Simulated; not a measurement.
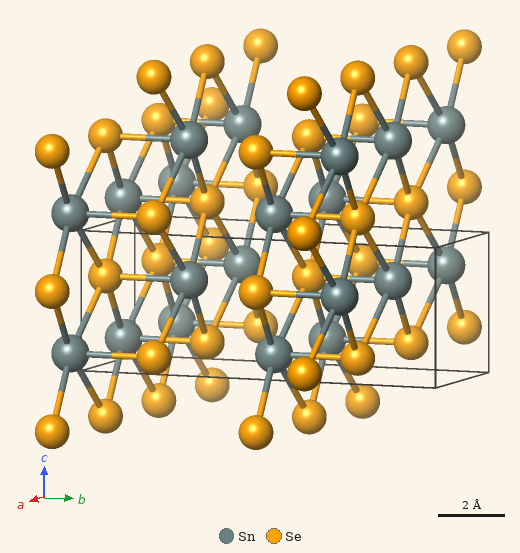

Reference structure: a symmetric starting cell of SnSe. Style: ball-and-stick. Shown: the conventional cell (2 times the calculation's cell), repeated 2 × 1 × 2 with one cell outlined, slightly off an axis. Lengths and directions refer to the drawn axes.

Theory: DFT PBEsol, scalar-relativistic, plane waves, PAW. Settings: plane-wave cutoff 420 eV; k-point mesh 8 × 8 × 6; occupations gaussian; smearing width 0.02 eV; no spin polarisation.

Now this is done to it. The cell is strained by −1.9 % along c, −3.3 % along a, −3.5 % along b (volume −8.3 %) and the Se atoms are displaced by 0.20 Å relative to the cell: Se3 0.20 Å along +b. No relaxation follows. The starting cell wasn't computed here and needn't be at equilibrium, so pressure and forces aren't due to the change alone.

The input:
```yaml
crystal:
  lattice:
    - [2.0845746, -5.6504717, 0.0]
    - [2.0845746, 5.6504717, 0.0]
    - [0.0, 0.0, 4.2376852]
  atoms:
    - { symbol: Sn, position: [0.8797369915, 0.1202630085, 0.25] }
    - { symbol: Sn, position: [0.1202630085, 0.8797369915, 0.75] }
    - { symbol: Se, position: [0.6258787104, 0.3741212896, 0.25] }
    - { symbol: Se, position: [0.3741212896, 0.6258787104, 0.75] }
basis:
  ecutwfc: 420
kpoints:
  mp_grid: { grid: [8, 8, 6] }
hamiltonian:
  xc: pbesol
scf:
  occupations: { method: gaussian, width: 0.02 }
output:
  forces: true
  stress: true
  eigenvalues: true
```

Launched with:
```bash
dft run input.yaml --threads 1 --pin off --max-ram 1331MiB --backend cpu --events-out ev --progress --plain --runs-dir out
```

### What does the calculation give for the changed structure?

The pressure is −0.2 GPa (not all of it need come from the change, since the unchanged cell can be under pressure at this level too). The principal stresses (compression positive) are 0.4 GPa along c, 0.3 GPa along a, −1.3 GPa along b. The largest forces, 0.71 eV/Å, act on Se3 and Se4; on Se4 it points along +b. The forces mostly point back along the displacements (cosine −0.81). Some distances before and after: Se–Sn 2.762 → 2.869 Å, Se–Sn 3.063 → 2.973 Å. The space group stays Cmcm (No. 63).

The changed structure in the same view:

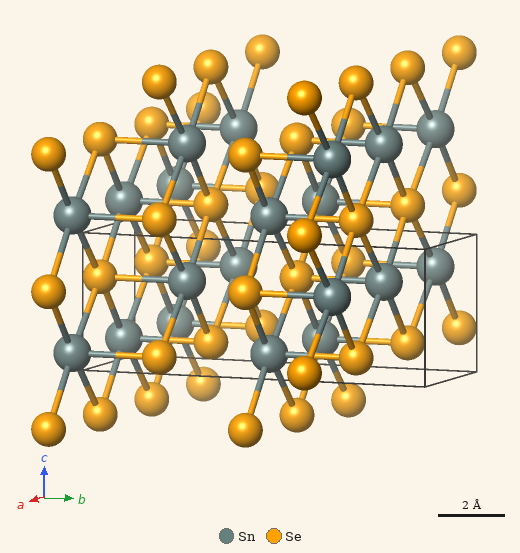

Time and hardware: the PBEsol single point behind this (4 atoms in its input) took 34 s of wall time on one thread (processor not recorded). The program was a development build.
